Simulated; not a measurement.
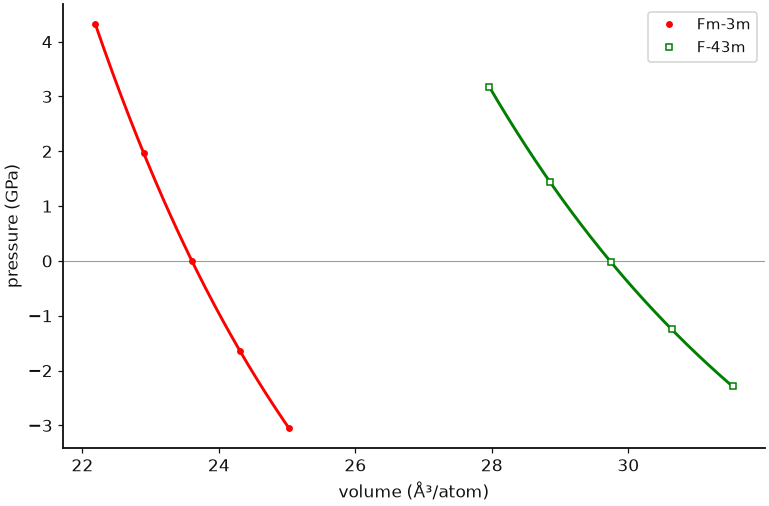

Method: third-order Birch-Murnaghan fit to density functional energies at scaled volumes of the given relaxed cell, shape and atoms relaxed at each volume (as far as symmetry leaves them free); energies count from the fitted minimum; plane waves with PAW datasets, Γ-centred k mesh. Level: PBE, no spin polarisation.

| setting | value |
| --- | --- |
| wave cutoff | 420 eV |
| occupations | Gaussian |

**Figure.** Pressure against volume, with one curve for each structure, for CdSe.

Settings that differ: Fm-3m: k mesh 12×12×12, smearing width 0.1 eV; F-43m: k mesh 10×10×10, smearing width 0.02 eV.

The fitted equilibrium volumes, smallest first, are Fm-3m 23.60, F-43m 29.73 Å³/atom. The fitted bulk moduli, smallest first, are F-43m 44.8, Fm-3m 60.1 GPa. For Fm-3m, the pressure falls from 4.32 GPa at volume 22.189 Å³/atom to −3.04 GPa at 25.021 Å³/atom, and changes sign near 23.61 Å³/atom. For F-43m, the pressure falls from 3.18 GPa at volume 27.961 Å³/atom to −2.29 GPa at 31.530 Å³/atom, and changes sign near 29.73 Å³/atom.

Note: a crossing between the sampled k points may be missed (F-43m).

Wall time of the runs with 2 atoms in the input, where recorded: PBE single point (8 runs), 3.4 to 5.1 s each on one thread; PBE cell relaxation (2 runs), 14 to 15 s each on 1 to 2 threads. They ran on Arm Neoverse V1 or Arm Neoverse V2. This isn't a like-for-like benchmark. The hosts were shared, and the program was a development build.
